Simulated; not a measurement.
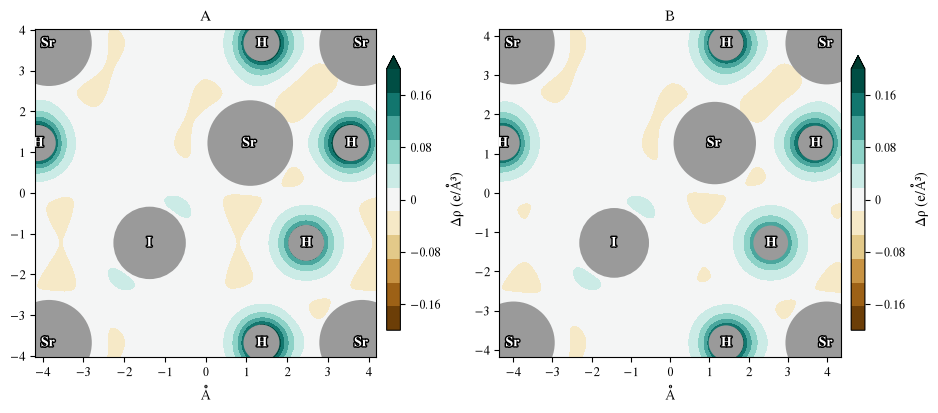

Sr2H3I: deformation density on the (110) plane of the conventional cell at two volumes, with the same fractional coordinates and one colour scale. Grey discs cover the cores.

Space group P-3m1. The cell comes from a database of computed structures, not from a measurement.

The calculation used DFT PBE, scalar-relativistic, plane waves, PAW.

Question: Which panel is the larger cell, by how much, and what changes?

Answer: B is the larger cell: B has 112 % of the volume of A.
From A to B, I–Sr goes from 3.48 to 3.61 Å, and Δρ at its midpoint stays at about zero.
The pressure is 0.1 GPa in A and −2.9 GPa in B.
Bader charges in A: Sr +1.45, H −0.71 and I −0.77 e; in B: Sr +1.49, H −0.73 and I −0.80 e.
The rearranged charge is 0.17 e an atom in A and 0.18 e in B.

Of two timed runs behind this (inputs of 6 atoms), the shorter needed 28 s of wall time and the longer 31 s, on 2 threads of Arm Neoverse N1. The hosts were shared, so the times are rough. The program was a development build.
